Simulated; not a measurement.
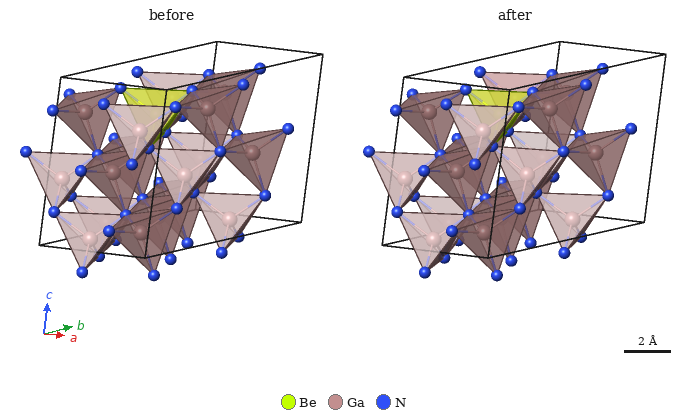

The structure of a defect cell of composition BeGa₁₇N₁₈ before (left) and after (right) a relaxation, at one scale.

The picture is a polyhedral view of the cell of the calculation, seen from a free direction.

Computed with DFT PBE, scalar-relativistic, plane waves, PAW. Set-up: plane-wave cutoff 420 eV; k-point mesh 2 × 2 × 2; occupations gaussian; smearing width 0.02 eV; mesh shifted by (0.5, 0.5, 0.5); collinear spin; atoms relaxed in a fixed cell; force threshold 0.03 eV/Å; at most 40 steps.

Summarise the run.

The largest move is that of an N atom, 0.13 Å along [−1 −1 −1]. Largest moves by element: N 0.13 Å, Ga 0.06 Å, Be 0.02 Å. The lattice vectors keep their values. Among the contacts that change: Be–N 1.975 → 1.822 Å, Be–N 1.967 → 1.854 Å, Ga–N 1.967 → 1.995 Å, Ga–N 1.975 → 1.961 Å. Among the angles between lasting bonds that change: N–Ga–N 109.2° → 112.9°, N–Ga–N 109.8° → 113.4°, Be–N–Ga 109.2° → 112.2°. After 3 geometry steps the energy has fallen by 0.444 eV per cell of the calculation. The largest force component goes from 1.2 to 0.022 eV/Å. The program noted that the starting moments weren't kept.

Limits of the set-up: the k-point mesh may be coarse for a cell with partly filled bands; the periodic images lie only 7.7 Å apart, so the values are limited by the cell's size.

Run time: the PBE relaxation behind this (36 atoms in its input) took 47 s on 8 threads of Arm Neoverse V1, with a peak memory of 1.9 GiB. The command was `dft run input.yaml --threads 8 --pin off --max-ram 16384MiB --backend cpu --events-out ev --progress --plain --runs-dir out`. The host was shared with other jobs. The program was a development build.
